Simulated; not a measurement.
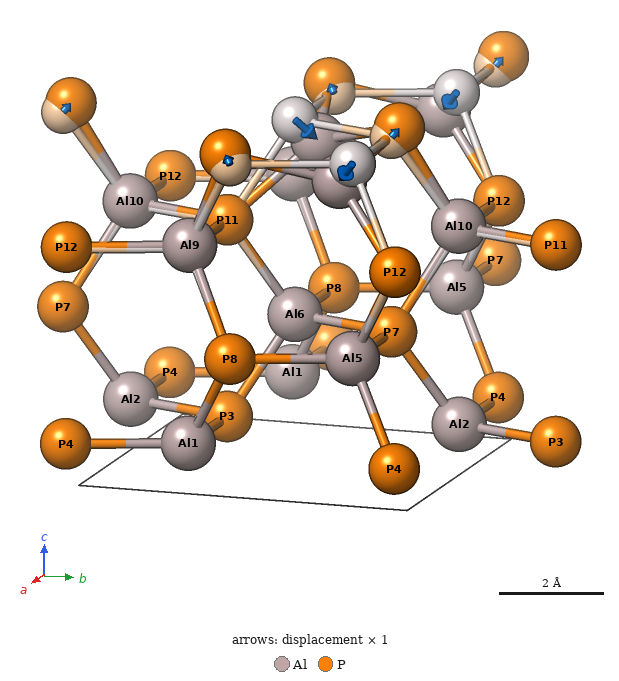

A constrained relaxation of a slab of composition AlP (cut from the P6_3mc phase). The starting structure is drawn faded, the final one solid; blue arrows show the displacements, at their true length.

The picture is a ball-and-stick view of the cell of the calculation, outlined in the plane, without the vacuum (origin shifted), seen slightly off an axis.

Case: clean slab, lower half held. The slab is the (1 1 0) face of AlP. 8 atoms are held fixed.

Level of theory: DFT PBE+D3(BJ), scalar-relativistic, plane waves, PAW. Settings: plane-wave cutoff 420 eV; k-point mesh 4 × 4 × 1; occupations gaussian; smearing width 0.05 eV; no spin polarisation; dipole correction; atoms relaxed in a fixed cell; force threshold 0.03 eV/Å; at most 70 steps.

> Atoms of which element are displaced furthest, and by how much?

Aluminium: up to 0.64 Å, against 0.23 Å for phosphorus.

> Describe the change and its energy.

The largest moves, 0.64 Å, are those of Al atoms. Largest moves by element: Al 0.64 Å, P 0.23 Å. The cell doesn't change. Some distances before and after: Al–P 2.368 → 2.303 Å, Al–P 2.359 → 2.410 Å, Al–P 2.359 → 2.329 Å, Al–P 2.359 → 2.378 Å. Bond angles that change, for instance: Al–P–Al 109.3° → 89.7°, Al–P–Al 109.3° → 94.0°, P–Al–P 109.6° → 121.5°. Over 4 geometry steps the energy falls by 1.220 eV per cell of the calculation. Largest force component left free by the constraints: 1.2 eV/Å at the start, 0.023 eV/Å at the end.

Cost: a run of the PBE+D3(BJ) relaxation behind this (16 atoms in its input) took 2.3 min (wall time) on 2 threads of Intel Xeon at 2.7 GHz, with a peak memory of 1.1 GiB. The command was `dft run input.yaml --threads 2 --pin off --max-ram 5120MiB --backend cpu --events-out ev --progress --plain --runs-dir out`. The host was shared, and the program was a development build.
